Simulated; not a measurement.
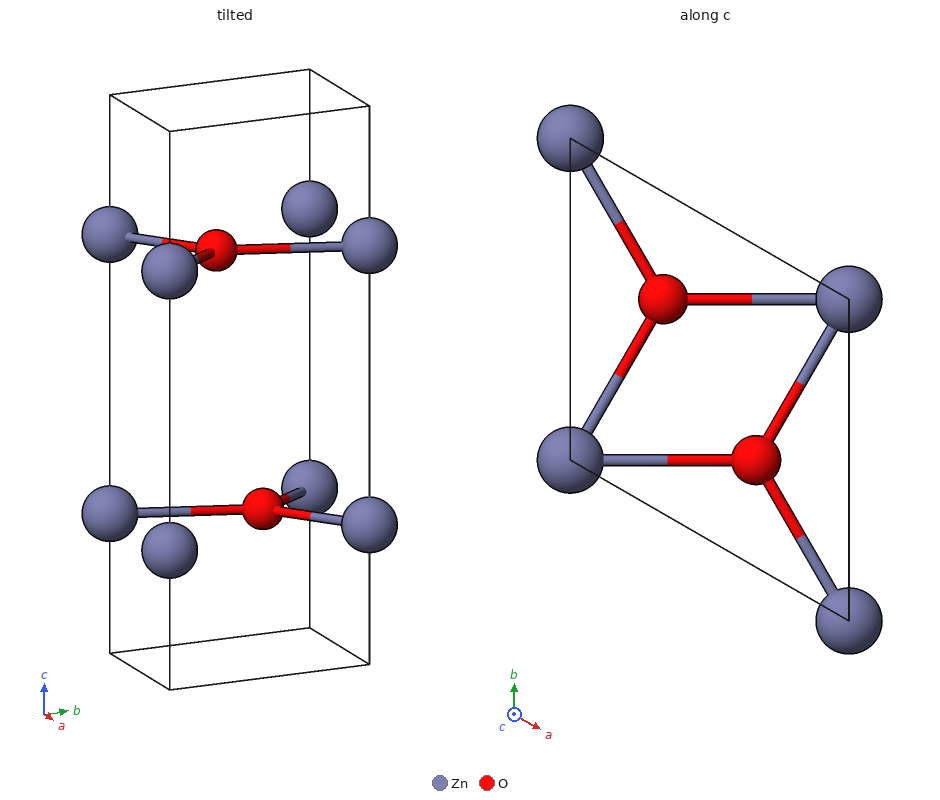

A ball-and-stick rendering, viewed slightly off an axis and along the c axis. Lines trace the edges of the conventional unit cell.

ZnO, space group P6_3/mmc (No. 194), a = 3.39 Å, b = 3.39 Å, c = 7.02 Å, α = 90.00°, β = 90.00°, γ = 120.00°.

The numbers come from an electronic-structure code, DFT PBE+D3(BJ), scalar-relativistic, plane waves, PAW, using a cutoff energy of 420 eV, a 9×9×4 mesh of k-points, Gaussian smearing of 0.05 eV, no spin polarisation.

### Does it come out as a metal, or with a gap?

A semiconductor at this level, with a gap of 0.74 eV on the k-mesh (the true edges may lie between mesh points, so the gap can be somewhat smaller).

### What pressure does the calculation give for this cell?

The computed pressure is -8.8 GPa (stretched: it would shrink). The stress isn't hydrostatic: its largest component is 12.5 GPa in size.

It goes back to a structure listed in the Materials Project. The cell was then strained or its atoms displaced on purpose. It went into a calculation with the program.

At this level of theory the cell isn't at rest (stretched, at -9 GPa), so its distances can differ from those at equilibrium, the more so the softer the solid.

The PBE+D3(BJ) single point behind this (4 atoms in its input) took 3.4 s (wall time) on one thread (processor not recorded). Launch command: `dft run input.yaml --threads 1 --pin off --max-ram 1228MiB --backend cpu --events-out ev --progress --plain --runs-dir out`. The program was a development build.
